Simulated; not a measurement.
## Electronic structure of YSF in real space

Input

```
crystal:
  lattice:
    - [3.7771242181, 0.0, 0.0]
    - [0.0, 3.7771242181, 0.0]
    - [0.0, 0.0, 6.8196704388]
  atoms:
    - { symbol: "Y", position: [0.0, 0.5, 0.2269742971] }
    - { symbol: "Y", position: [0.5, 0.0, 0.7730257029] }
    - { symbol: S, position: [0.0, 0.5, 0.6456744708] }
    - { symbol: S, position: [0.5, 0.0, 0.3543255292] }
    - { symbol: F, position: [0.0, 0.0, 0.0] }
    - { symbol: F, position: [0.5, 0.5, 0.0] }
kpoints:
  mp_grid: { grid: [8, 8, 4] }
  band_path:
    path:
      - [0.0, 0.0, 0.0]
      - [0.0, 0.5, 0.0]
      - [0.5, 0.5, 0.0]
      - [0.0, 0.0, 0.5]
      - [0.0, 0.5, 0.5]
      - [0.5, 0.5, 0.5]
    npoints: 1
hamiltonian:
  xc: r2scan
scf:
  occupations: { method: fixed }
  n_extra_bands: 5
output:
  forces: true
  stress: true
  eigenvalues: true
  write_density: true
  write_potential: true
  elf: true
  volumetric_format: npy
```

Run with:

```sh
dft run input.yaml --threads 4 --pin off --max-ram 5529MiB --backend cpu --events-out ev --progress --plain --runs-dir out
```

Below, planes, directions and counts refer to the conventional cell (a = 3.78 Å, b = 3.78 Å, c = 6.82 Å, α = 90.00°, β = 90.00°, γ = 90.00°).

Space group P4/nmm; a cell that goes back to a database of computed crystals (as listed there, or changed since), not necessarily the ambient phase; started from the database structure prototype, which need not be the ambient phase.

Method: DFT, r2SCAN, plane waves, PAW.

Core electrons are frozen (PAW), and the valence fields are smoothed inside the atomic spheres.

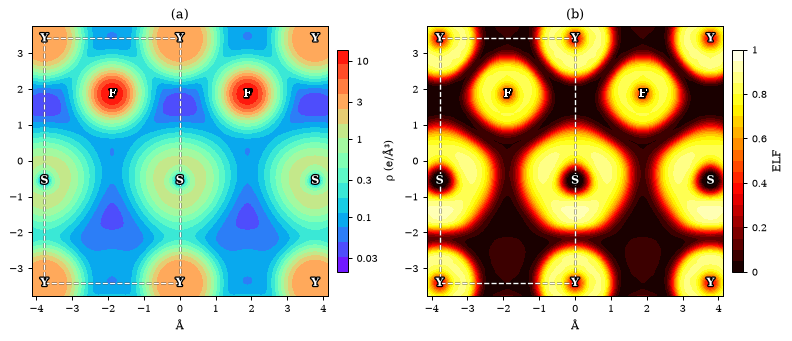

Figure 1. (a) valence pseudo-density; (b) electron localisation function on the (100) plane of the conventional cell.

Question: Describe what can be read from this map.

Answer:
- The plane passes through Y, S and F nuclei.
- Y–F (2.44 Å): ρ at the midpoint is about 0.24 e/Å³; the ELF is about 0.05 at the midpoint; a closed-shell, largely ionic contact.
- Y–S (2.86 Å): ρ at the midpoint is about 0.25 e/Å³; the ELF peaks at about 0.90 in the valence shell of S, 0.9 Å from its nucleus, and is about 0.40 at the midpoint (a closed-shell, largely ionic contact).
- Between the atoms the lowest density in this plane is 0.03 e/Å³.
- The features right at Y lie inside the PAW spheres, where the map follows smoothed inner orbitals and isn't to be read closely.

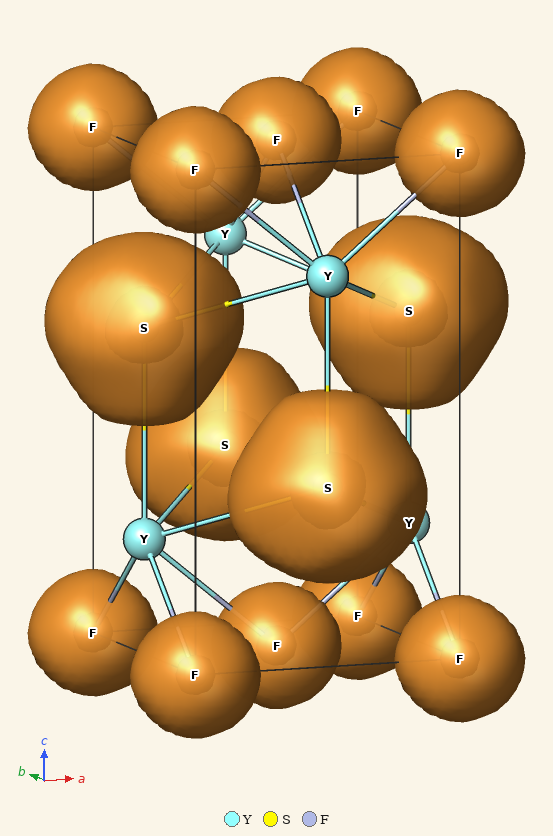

Figure 2. Isosurface of the ELF at 0.65 (orange), seen slightly off an axis. Core shells and regions of very low density are left out. Sticks mark near contacts.

Question: What do the ELF domains correspond to?

Answer: The ELF exceeds this value in two regions wrapped around F (the valence shell of each) and two regions wrapped around S (the valence shell of each), counted in one cell of 6 atoms. Regions shared between cells count once. Along the contacts the grid gives the following. Y–S (2.81 Å): the ELF peaks at about 0.90 in the valence shell of S, 0.9 Å from its nucleus, and is about 0.30 at the midpoint: an ionic contact with no shared pair.

Question: Metal or insulator at this level of theory?

Answer: It is gapped, with a Kohn–Sham gap of 1.8 eV at the computed k-points, an upper bound to the gap of this method.

Timing: the r2SCAN single point behind this (6 atoms in its input) took 5.6 s (wall time) on 4 threads of Arm Neoverse V2, with a peak memory of 0.65 GiB. The host was shared, so the time is rough. The program was a development build.
